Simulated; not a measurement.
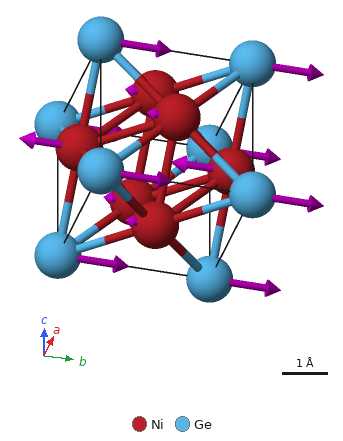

The lowest optical mode of a crystal of Ni3Ge, space group Pm-3m (No. 221), at the zone centre. Displacements are drawn as purple arrows; their common scale and sign are arbitrary. Style: ball-and-stick. Shown: the cell of the calculation, from a free direction.

Theory: DFT PBE, scalar-relativistic, plane waves, PAW. Set-up: plane-wave cutoff 420 eV; k-point mesh 14 × 14 × 14; occupations fermi dirac; smearing width 0.15 eV; no spin polarisation.

The frequencies depend somewhat on the k-mesh and the smearing.

Q: Is this crystal at a minimum with respect to the drawn distortion?

A: Yes: this softest mode has a real frequency, and so have all others here. That speaks for this wave vector alone: the rest of the zone isn't judged here. This is the T₁u mode (triply degenerate; one member of the set is drawn) at 161 cm⁻¹, the lowest optical level, infrared-active by symmetry. All motion is along b; the kinetic energy is shared as Ge 63 %, Ni 37 %. In this calculation the crystal has no gap, so free carriers would screen its infrared response.

Limits of the set-up: an element that often carries a moment was run without spin polarisation.

Run time: the PBE phonon run behind this needed 9.4 min of wall time on one thread of Arm Neoverse V2, with a peak memory of 2.3 GiB. Launch command: `dft run input.yaml --threads 1 --pin off --max-ram 2560MiB --backend cpu --events-out ev --progress --plain --runs-dir out`. The host was shared, so the time is rough. The program was a development build.
